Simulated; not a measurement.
LiPt24Te36 (charge +1): single-point calculation (part 1 of 3)

The run: single-point calculation of LiPt24Te36 (defect cell, 61 atoms in the cell, total charge +1). Method and program: DFT PBE, scalar-relativistic, plane waves, PAW, spin-polarised.

The structure derives from an entry of the Crystallography Open Database.

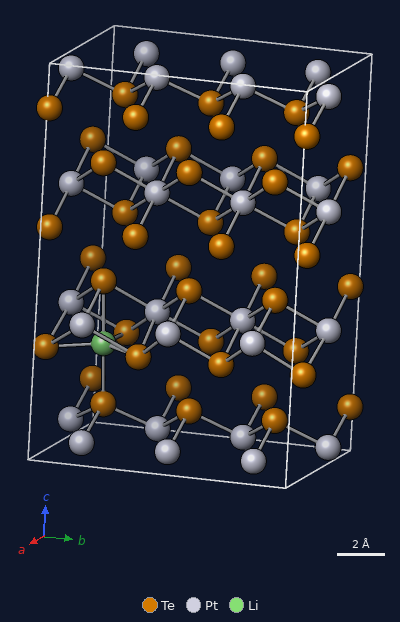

*The input geometry (ball-and-stick view of the cell of the calculation, seen slightly off an axis). An atom can appear more than once, as a periodic image.*

Input file:
```yaml
crystal:
  lattice:
    - [0.0, -6.933399, -1.0e-06]
    - [-12.009, 0.0, 0.0]
    - [0.0, 2.311133, -16.963333]
  atoms:
    - { symbol: Te, position: [0.8572720824, 0.6667215388, 0.5726754324] }
    - { symbol: Te, position: [0.3590574063, 0.8346393187, 0.5737634808] }
    - { symbol: Te, position: [0.8603707545, 0.3331068916, 0.5742265228] }
    - { symbol: Te, position: [0.3590649098, 0.4988047382, 0.5737683721] }
    - { symbol: Te, position: [0.8603670176, 0.0003340896, 0.574227161] }
    - { symbol: Te, position: [0.3587606353, 0.1667241912, 0.5744118501] }
    - { symbol: Te, position: [0.1497770069, 0.6667818408, 0.4299476075] }
    - { symbol: Te, position: [0.644971374, 0.8335715185, 0.4284927772] }
    - { symbol: Te, position: [0.1442857036, 0.332921564, 0.4274255492] }
    - { symbol: Te, position: [0.6449873049, 0.4999846326, 0.4284851532] }
    - { symbol: Te, position: [0.1442823607, 0.0006391511, 0.4274319177] }
    - { symbol: Te, position: [0.6393705986, 0.166774347, 0.4290208385] }
    - { symbol: Te, position: [0.9559914363, 0.6667351788, 0.8828597984] }
    - { symbol: Te, position: [0.4597214306, 0.8330784919, 0.8842620964] }
    - { symbol: Te, position: [0.9617437843, 0.3340125008, 0.8839834844] }
    - { symbol: Te, position: [0.459729012, 0.5003721576, 0.8842510149] }
    - { symbol: Te, position: [0.9617328637, -0.0005548314, 0.8839843213] }
    - { symbol: Te, position: [0.4601959888, 0.1667242647, 0.8822286652] }
    - { symbol: Te, position: [0.040550697, 0.6667223935, 0.1150568866] }
    - { symbol: Te, position: [0.5431273358, 0.8327632975, 0.1155022791] }
    - { symbol: Te, position: [0.0432984616, 0.3336449516, 0.1143296732] }
    - { symbol: Te, position: [0.5431233186, 0.5006793625, 0.1154895901] }
    - { symbol: Te, position: [0.043288069, -0.0001826663, 0.114330437] }
    - { symbol: Te, position: [0.5397668694, 0.1667280907, 0.1093972014], spin: 0.2 }
    - { symbol: Te, position: [0.7608925383, 0.6667833049, 0.26546659] }
    - { symbol: Te, position: [0.2597603662, 0.8313853176, 0.264449938] }
    - { symbol: Te, position: [0.7641301542, 0.3467453416, 0.262233581], spin: 0.2 }
    - { symbol: Te, position: [0.2597645832, 0.5021851064, 0.2644442923] }
    - { symbol: Te, position: [0.7641291261, -0.0131953269, 0.2622184492], spin: 0.2 }
    - { symbol: Te, position: [0.2287946803, 0.166788215, 0.2600728467] }
    - { symbol: Te, position: [0.245621685, 0.6667220365, 0.7360699351] }
    - { symbol: Te, position: [0.7459986049, 0.8329483419, 0.736281144] }
    - { symbol: Te, position: [0.2467635243, 0.333599034, 0.7368614914] }
    - { symbol: Te, position: [0.7460077684, 0.5005005965, 0.736279651] }
    - { symbol: Te, position: [0.2467514694, -0.0001580244, 0.736860625] }
    - { symbol: Te, position: [0.7460502857, 0.1667181943, 0.73691748] }
    - { symbol: Pt, position: [0.6511998763, 0.66673045, 0.9570598276] }
    - { symbol: Pt, position: [0.1514539094, 0.8318367623, 0.9563429921] }
    - { symbol: Pt, position: [0.6538670609, 0.3329738392, 0.9554036999] }
    - { symbol: Pt, position: [0.1514642274, 0.5016177481, 0.9563351113] }
    - { symbol: Pt, position: [0.6538732356, 0.0004908776, 0.955411486] }
    - { symbol: Pt, position: [0.1549925001, 0.166721872, 0.9563229181] }
    - { symbol: Pt, position: [0.3479059994, 0.6667263123, 0.042936956] }
    - { symbol: Pt, position: [0.8479924199, 0.8337143217, 0.0417871984] }
    - { symbol: Pt, position: [0.349231049, 0.335485268, 0.0410178329] }
    - { symbol: Pt, position: [0.8480136327, 0.4997396794, 0.0417862871] }
    - { symbol: Pt, position: [0.349248124, -0.00202272, 0.0410343414] }
    - { symbol: Pt, position: [0.8519420314, 0.1667357536, 0.0411400244] }
    - { symbol: Pt, position: [0.551576282, 0.66672464, 0.6537877954] }
    - { symbol: Pt, position: [0.0514252456, 0.8333623759, 0.6541315531] }
    - { symbol: Pt, position: [0.5523923515, 0.3329895354, 0.6546461506] }
    - { symbol: Pt, position: [0.0514269894, 0.5000768034, 0.6541323369] }
    - { symbol: Pt, position: [0.5523826431, 0.0004487338, 0.6546448927] }
    - { symbol: Pt, position: [0.0530740493, 0.1667219432, 0.6551929244] }
    - { symbol: Pt, position: [0.4551423034, 0.6667826782, 0.3477734005] }
    - { symbol: Pt, position: [0.956187194, 0.830607917, 0.3492523273] }
    - { symbol: Pt, position: [0.4481825254, 0.3343582198, 0.3450020031] }
    - { symbol: Pt, position: [0.9561903678, 0.5029544151, 0.3492484555] }
    - { symbol: Pt, position: [0.4481846433, -0.0007970596, 0.344994433] }
    - { symbol: Pt, position: [0.9437033779, 0.1667794081, 0.3465593438] }
    - { symbol: Li, position: [0.5875463952, 0.1667762862, 0.266332539], spin: 0.2 }
magnetization:
  spin_polarized: true
total_charge: 1
basis:
  ecutwfc: 420
  fft_grid_basis: typed
kpoints:
  mp_grid: { grid: [2, 1, 1] }
hamiltonian:
  xc: pbe
  pseudopotentials: { kind: paw }
scf:
  occupations: { method: gaussian, width: 0.05 }
output:
  forces: true
  stress: false
  eigenvalues: true
  bader: true
  write_density: true
  volumetric_format: npy
  populations: true
```

Run on 8 threads of Arm Neoverse N1, 98 GiB of memory available, shared host.

Launch command:
```bash
dft run input.yaml --threads 8 --pin off --max-ram 16384MiB --backend cpu --events-out ev --progress --plain --runs-dir out
```

Log:
```
Engine: dft, aarch64-unknown-linux-gnu
Pseudopotentials: kind: paw
Pseudopotential: Te, paw, valence charge 16, recommended cutoff 420 eV (normal), Te.paw
Pseudopotential: Pt, paw, valence charge 18, recommended cutoff 420 eV (normal), Pt.paw
Pseudopotential: Li, paw, valence charge 3, recommended cutoff 420 eV (normal), Li.paw
Functional definition: PBE
  parameter kappa = 0.804
  parameter beta = 0.06672455060314922
  exchange = pbe_x(kappa = kappa, mu = beta*pi^2/3)
  correlation = pbe_c(beta = beta)
Crystal: 61 atoms, lattice volume = 1412.421 Å³
Basis set: ecut = 420 eV, 27615 PW (Γ), exchange–correlation on 96×162×240 points (8 copies of the dense FFT grid, shifted against one another)
Bands: 607, of which v1, the nominal top of the filled ones, is band 505 counted from 1 (504 counted from 0)
Symmetry: 1 space group operations
Space group: P1 (ITA 1), of the structure as read, at distance tolerance 1.1e-4 Å
Magnetic group: BNS 1.1 (UNI 1), of the structure as read, at distance tolerance 1.1e-4 Å
k-points: 2
Non-local potential: Te, projectors of the file, l = 0: 2, l = 1: 2, l = 2: 2, l = 3: 2
Non-local potential: Pt, projectors of the file, l = 0: 3, l = 1: 2, l = 2: 2, l = 3: 1
Non-local potential: Li, projectors of the file, l = 0: 3, l = 1: 2, l = 2: 1
PAW form: soft (Blöchl's): semilocal exchange-correlation on the pseudo side does not see the compensation charge
PAW one-centre angular grid: Te, 590 points (default); XC on 64 Gauss nodes
PAW one-centre angular grid: Pt, 590 points (default); XC on 64 Gauss nodes
PAW one-centre angular grid: Li, 110 points (default); XC on 64 Gauss nodes
Initial density: superposition of atomic densities (chi_scale 0.1, normalization cell, long waves kept (reshape's long-wave potential 0.21 eV rms))
Starting moments: Σ|m| = 0.8 μB on 4 of 61 sites
Initial wavefunctions: pseudopotential atomic-orbital guess
Functional: x = pbe(κ = 0.804, μ = 0.2195149727645171), c = pbe(β = 0.06672455060314922)
SCF iter   1: F=—  HF=-552079.830409 eV  |F-HF|=—  |Δ(HF+E_count)|=         —  Δρ=2.72e-2 (↑2.71e-2 ↓2.72e-2)  dr2=5.39e1  dr2_m=1.02e-2  M=0.072 μB ∫|m|=0.168 μB  β_m=0.30  ethr=3.10e-3  ⟨swp⟩=6.0  Hψ=8960  notcnv=0  defer=50
Mixer restart at iter 1: flushing history
preconditioner: auto → Resta (q_TF=auto, 2.580 Å⁻¹)  ε∞=6.9  [insulator: Δε(μ)=0.058 eV  Ē_g=8.715 eV  σ=0.050 eV  W_gap=0.58  n_scr=406 (ndim 8)  ℏωp=21.1 eV  f_vac=0.004  D(μ)=20.04/eV (n_scr^D=96)  ε∞_Penn≈6.9]
spin=Collinear: Resta preconditioning applied to the charge; magnetization (m = ρ↑ − ρ↓) channel mixes plain (no charge-response kernel on spin).
SCF iter   2: F=—  HF=-552073.476003 eV  |F-HF|=—  |Δ(HF+E_count)|=    6.35e0  Δρ=1.59e-2 (↑1.58e-2 ↓1.59e-2)  dr2=1.14e1  dr2_m=5.45e-3  M=0.047 μB ∫|m|=0.130 μB  β_m=0.42  ethr=3.10e-3  ⟨swp⟩=2.0  Hψ=3020  notcnv=0  defer=365
SCF iter   3: F=—  HF=-552071.733247 eV  |F-HF|=—  |Δ(HF+E_count)|=    1.74e0  Δρ=7.18e-3 (↑7.15e-3 ↓7.18e-3)  dr2=4.60e0  dr2_m=1.37e-3  M=0.038 μB ∫|m|=0.078 μB  β_m=0.53  ethr=1.13e-3  ⟨swp⟩=2.0  Hψ=3120  notcnv=0  defer=368
SCF iter   4: F=—  HF=-552071.392414 eV  |F-HF|=—  |Δ(HF+E_count)|=   3.41e-1  Δρ=3.62e-3 (↑3.62e-3 ↓3.62e-3)  dr2=2.27e0  dr2_m=2.46e-4  M=0.021 μB ∫|m|=0.044 μB  β_m=0.56  ethr=4.55e-4  ⟨swp⟩=2.0  Hψ=2828  notcnv=0  defer=368
SCF iter   5: F=—  HF=-552071.273670 eV  |F-HF|=—  |Δ(HF+E_count)|=   1.19e-1  Δρ=1.26e-3 (↑1.25e-3 ↓1.26e-3)  dr2=4.33e-1  dr2_m=1.13e-5  M=0.007 μB ∫|m|=0.016 μB  β_m=0.51  ethr=2.25e-4  ⟨swp⟩=2.0  Hψ=2458  notcnv=0  defer=368
SCF iter   6: F=—  HF=-552071.256697 eV  |F-HF|=—  |Δ(HF+E_count)|=   1.70e-2  Δρ=5.65e-4 (↑5.65e-4 ↓5.63e-4)  dr2=3.39e-2  dr2_m=3.87e-6  M=0.004 μB ∫|m|=0.010 μB  β_m=0.64  ethr=4.29e-5  ⟨swp⟩=1.0  Hψ=2612  notcnv=0  defer=368
SCF iter   7: F=—  HF=-552071.261857 eV  |F-HF|=—  |Δ(HF+E_count)|=   5.16e-3  Δρ=2.86e-4 (↑2.86e-4 ↓2.85e-4)  dr2=7.49e-3  dr2_m=6.98e-7  M=0.002 μB ∫|m|=0.004 μB  β_m=0.67  ethr=3.35e-6  ⟨swp⟩=2.0  Hψ=3430  notcnv=0  defer=368
SCF iter   8: F=—  HF=-552071.263252 eV  |F-HF|=—  |Δ(HF+E_count)|=   1.39e-3  Δρ=1.29e-4 (↑1.29e-4 ↓1.29e-4)  dr2=2.06e-3  dr2_m=1.46e-7  M=0.001 μB ∫|m|=0.002 μB  β_m=0.73  ethr=7.41e-7  ⟨swp⟩=2.0  Hψ=4060  notcnv=0  defer=368
SCF iter   9: F=—  HF=-552071.263769 eV  |F-HF|=—  |Δ(HF+E_count)|=   5.17e-4  Δρ=5.08e-5 (↑5.08e-5 ↓5.08e-5)  dr2=4.67e-4  dr2_m=1.14e-8  M=0.000 μB ∫|m|=0.001 μB  β_m=0.75  ethr=2.04e-7  ⟨swp⟩=2.0  Hψ=4064  notcnv=0  defer=368
SCF iter  10: F=—  HF=-552071.263825 eV  |F-HF|=—  |Δ(HF+E_count)|=   5.59e-5  Δρ=3.17e-5 (↑3.16e-5 ↓3.17e-5)  dr2=1.51e-4  dr2_m=2.95e-9  M=0.000 μB ∫|m|=0.000 μB  β_m=0.72  ethr=4.62e-8  ⟨swp⟩=2.0  Hψ=2832  notcnv=0  defer=368
SCF iter  11: F=—  HF=-552071.263835 eV  |F-HF|=—  |Δ(HF+E_count)|=   9.71e-6  Δρ=1.16e-5 (↑1.16e-5 ↓1.16e-5)  dr2=1.98e-5  dr2_m=4.85e-10  M=0.000 μB ∫|m|=0.000 μB  β_m=0.66  ethr=1.50e-8  ⟨swp⟩=2.0  Hψ=2774  notcnv=0  defer=368
SCF iter  12: F=—  HF=-552071.263843 eV  |F-HF|=—  |Δ(HF+E_count)|=   7.88e-6  Δρ=4.98e-6 (↑4.98e-6 ↓4.98e-6)  dr2=3.12e-6  dr2_m=2.10e-10  M=0.000 μB ∫|m|=0.000 μB  β_m=0.77  ethr=1.96e-9  ⟨swp⟩=2.0  Hψ=4064  notcnv=0  defer=368
SCF iter  13: F=—  HF=-552071.263845 eV  |F-HF|=—  |Δ(HF+E_count)|=   2.58e-6  Δρ=3.30e-6 (↑3.30e-6 ↓3.30e-6)  dr2=2.12e-6  dr2_m=3.24e-11  M=0.000 μB ∫|m|=0.000 μB  β_m=0.82  ethr=3.09e-10  ⟨swp⟩=2.0  Hψ=3144  notcnv=0  defer=368
SCF iter  14: F=—  HF=-552071.263845 eV  |F-HF|=—  |Δ(HF+E_count)|=   2.48e-7  Δρ=1.50e-6 (↑1.50e-6 ↓1.50e-6)  dr2=1.25e-6  dr2_m=6.90e-12  M=0.000 μB ∫|m|=0.000 μB  β_m=0.81  ethr=2.10e-10  ⟨swp⟩=2.0  Hψ=2482  notcnv=0  defer=368
SCF iter  15: F=—  HF=-552071.263845 eV  |F-HF|=—  |Δ(HF+E_count)|=   4.07e-9  Δρ=1.08e-6 (↑1.08e-6 ↓1.08e-6)  dr2=2.98e-7  dr2_m=2.95e-12  M=0.000 μB ∫|m|=0.000 μB  β_m=0.71  ethr=1.24e-10  ⟨swp⟩=1.0  Hψ=2428  notcnv=0  defer=368
SCF iter  16: F=-552071.263845 eV  HF=-552071.263845 eV  |F-HF|=7.95e-8  |Δ(HF+E_count)|=   4.19e-9  Δρ=5.08e-7 (↑5.08e-7 ↓5.08e-7)  dr2=9.45e-8  dr2_m=9.97e-13  M=0.000 μB ∫|m|=0.000 μB  ethr=9.90e-12  ⟨swp⟩=10.5  Hψ=11431  notcnv=0
SCF 1 converged in 16 iterations: F = -552071.263845 eV  dr2 = 9.45e-8
  greatest PAW one-centre occupation: 1.000 electrons in one spin orbital (limit 2), on the Pt atom at site 57 (counted from 0), in its partial waves of l = 0
```

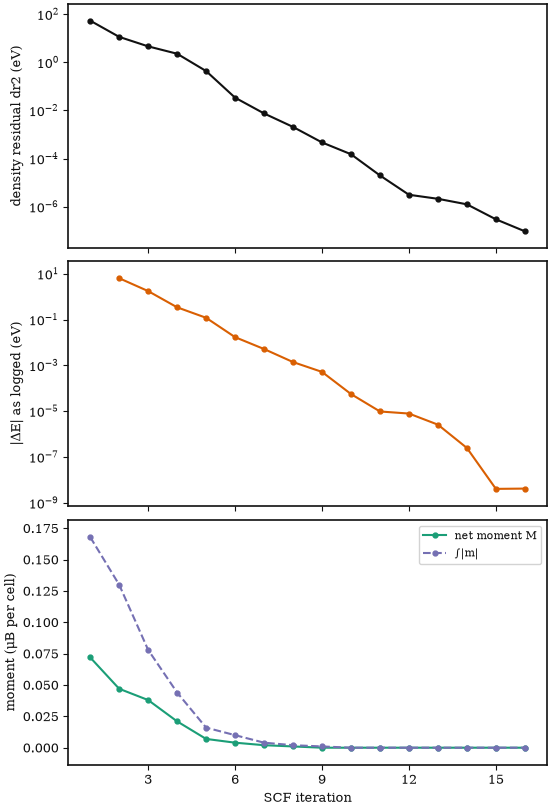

*Convergence of the self-consistent field: density residual dr2, size of the energy change and magnetic moment against the SCF iteration.*

The residual falls at every step. The net moment stays at 0.0 μB per cell, and ∫|m| falls to zero.

```
WARN: the starting moments were not kept: the SCF closed with an absolute magnetisation of 5.8e-6 μB, where they sum to 0.8 μB in size (4 sites). That is at most 0.1 of that sum. Measured as dr2_m measures the in/out step, that magnetisation stands 2.0e-13 eV from none, at or under the dr2_threshold of 1.0e-7 eV: it is no larger than a step whose dr2_m would equal this threshold. The system may hold no moment; this SCF shows only that its start led to no more than that. To try another start: raise the starting moments (crystal.atoms[].spin, magnetization.per_species, magnetization.initial_magnetization, or on a non-collinear deck that types none of these the spinor_matrix: blocks that start its atoms; where the total moment is fixed, keep their sum and leave initial_magnetization as it is; typed ones take the place of any that the run laid by itself, positive ones on a crystal's lanthanoids without a Hubbard term where scf.initial_density.shell_occupations: [] is typed) or, if the notice of its spin-set hold's release reads "site moments contracting" or "site moments show no strong build", lengthen the hold (scf.mixing.spin_hold: { on: { confirm: 4 } }). Each may lead to a state that holds a moment. A second SCF, from the converged charge density, with the starting moments and any scf.initial_density.shell_occupations laid on it anew, would have followed, and was not run: the deck does not ask for one (magnetization.retry_lost_moments is false, the default). To let it run, set magnetization.retry_lost_moments: true and run the deck again, where that key's refused combinations let it; where memory then withholds it, that run's warning says so.
SCF converged after 16 iterations
Magnetization: 0.0000 μB (505.0000 up, 505.0000 down)
Absolute magnetization: 0.0000 μB (∫|ρ↑−ρ↓|, with the PAW one-centre terms)
Spin contamination: 0.0000 ħ² per cell (⟨S²⟩ above its minimum at these occupations)
Per-site moments (μB) at R_I (Å): [(-1.7643385941335585e-8, 1.108030656059471), (-1.5904209797876573e-8, 1.1051485405686976), (1.5584595929648088e-8, 1.1035805839283586), (-2.382250295204536e-9, 1.1051610361744777), (1.149726816781662e-8, 1.1035852393388814), (1.9939997257439687e-8, 1.1051638485370456), (1.0358196966820832e-7, 1.097600706334626), (2.2487976475683173e-8, 1.103989843398546), (4.446984089704638e-8, 1.1061064209776916), (2.634325685233909e-8, 1.1040189783697063), (4.96162010021278e-8, 1.106107761700954), (6.17332458693377e-11, 1.1106631474126707), (8.656044122242332e-8, 1.076004842073786), (1.116854698516839e-7, 1.0759365194394537), (2.1249310427384155e-8, 1.072225407409713), (1.0488631047222304e-7, 1.075942910111243), (3.9964189095295075e-8, 1.0722108459571074), (-2.2348479616668215e-9, 1.0765918998376254), (-2.417853926562318e-8, 1.0737762949783396), (1.331209848432182e-8, 1.0741607946020095), (1.3417672931201204e-7, 1.0751815529746291), (2.037782805464528e-8, 1.074174424662975), (1.2663431648521335e-7, 1.0751848302376796), (1.283181856125397e-7, 1.0703727189826535), (-4.172043260236581e-8, 1.1097063650968475), (-6.608355234830633e-9, 1.1055704394332833), (-2.9621558436658567e-8, 1.0269584105416425), (-3.579616479640327e-9, 1.1056392523647343), (-1.870394213822484e-8, 1.0269780641806336), (8.60551044637429e-9, 1.0210119735224286), (-3.2480075225498836e-8, 1.1126422655398187), (-2.8097487791934834e-8, 1.1119552535020336), (4.181937493975064e-9, 1.1120305387780192), (-2.9373601800486922e-8, 1.111927084754811), (1.591856890486841e-8, 1.11202361034174), (-6.836452710207523e-9, 1.1116949008629124), (6.103032762769912e-8, 1.076004842073786), (6.007394394024654e-8, 1.0759365194394537), (2.492603947489489e-9, 1.072225407409713), (6.962437618595155e-8, 1.075942910111243), (-1.6506490543254388e-8, 1.0722108459571074), (-7.674213835816676e-9, 1.0765918998376254), (-3.196390809157236e-8, 1.0737762949783396), (1.5466260721552813e-8, 1.0741607946020095), (4.930320617678173e-8, 1.0751815529746291), (-6.701392717057783e-10, 1.074174424662975), (5.551867815874003e-8, 1.0751848302376796), (7.321419669122896e-8, 1.0703727189826535), (2.1017374554133843e-8, 1.108030656059471), (1.0839181968162686e-9, 1.1035852393388814), (3.479842598237892e-8, 1.1051610361744777), (-1.3690791131399637e-9, 1.1035805839283586), (2.9807258417695775e-8, 1.1051485405686976), (1.1820376423312428e-8, 1.1065508207510073), (9.60329152863816e-9, 1.103989843398546), (-2.1723931658351148e-8, 1.0895133290305996), (1.978857810827618e-8, 1.102933643145648), (-2.381954453801741e-8, 1.0894927231547493), (1.6199467330696203e-8, 1.1028694857257424), (1.791570022521133e-8, 1.0827380645707902), (-1.1310700108250748e-7, 1.0210119735224286)]
Free energy (F): -552071.263845 eV
Harris-Foulkes:  -552071.263845 eV  (|F-HF|=7.95e-8)
Internal energy: -552071.235300 eV  (E = F + TS)
E sigma→0 (E₀):  -552071.249573 eV
Entropy (-TS):   -0.028545 eV (-0.468 meV/atom)
Fermi energy:    14.241380 eV
--- Per-component energies (eV) ---
  E_band       = -13797.258356
  E_kinetic    = 21879.431611
  E_local      = -95873.535380  (includes V_loc(G=0)·N_el)
  E_nonlocal   = -6421.637578
  E_hartree    = 49163.541482
  E_xc         = -10792.547441
  E_vxc        = -11065.677447  (∫ρ·V_xc dr)
  E_paw        = -394775.954350  (= ΣΔE_a)
  E_vpaw       = -20642.928188  (= ΣTr[D̂ρ^β])
  E_aug_tail   = -0.001512  (compensation charges beyond the density's cutoff)
  E_ewald      = -115250.532132
  E_smearing   = -0.028545  (= −TS)
  E_closure    = -0.000000  (closes the sum)
  E_deformation_potential = 19.191166  (in the stress; not in F)
  Σ components = -552071.263845   (vs F -552071.263845, Δ=0.00e0)
```

Cost: the run behind this (61 atoms in its input) needed 5.5 min (wall time) on 8 threads of Arm Neoverse N1. The machine was shared with other jobs. The program was a development build.
